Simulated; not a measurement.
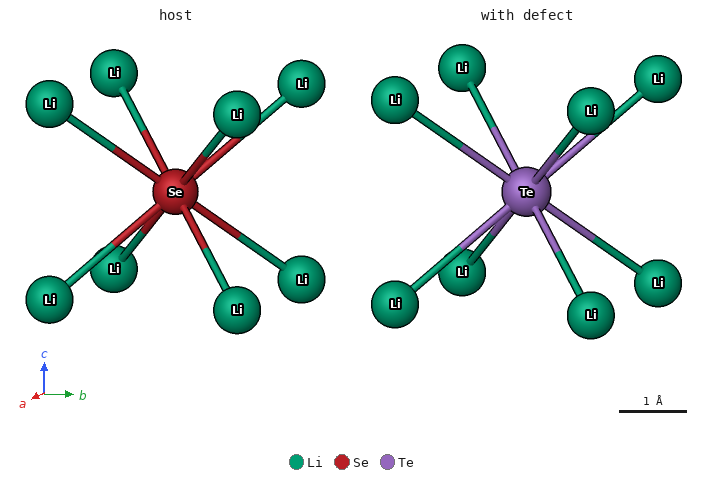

Left: perfect Li$_{2}$Se. Right: the same region with one point defect, after relaxing the atoms in a supercell of 48 sites. A ball-and-stick model of the atoms within 3.8 Å of one point, seen slightly off an axis.

Computed with DFT PBE, scalar-relativistic, plane waves, PAW. (plane-wave cutoff 420 eV; k-point mesh 2 × 2 × 2; occupations gaussian; smearing width 0.01 eV; mesh shifted by (0.5, 0.5, 0.5); collinear spin) The cell is small and the k-mesh coarse, so the numbers are rough. A uniform background neutralises the charged cell. The axes drawn are those of the host's conventional cell.

What kind of defect was made?

A selenium atom is replaced by tellurium.

The charge state of the cell is −1.

What does the relaxation do around it?

In the host the Se atom has 8 Li at 2.60 Å; the Te atom ends with 8 Li at 2.71 Å. Of the host's atoms, a lithium atom moves furthest from its site, by 0.11 Å.

Wall times with 48 atoms in the input, where recorded: PBE single point, 11 s; PBE relaxation, 57 s. They ran on 4 threads of Arm Neoverse V1. Each time covers all that its run computed. The machines were shared with other jobs. The program was a development build.
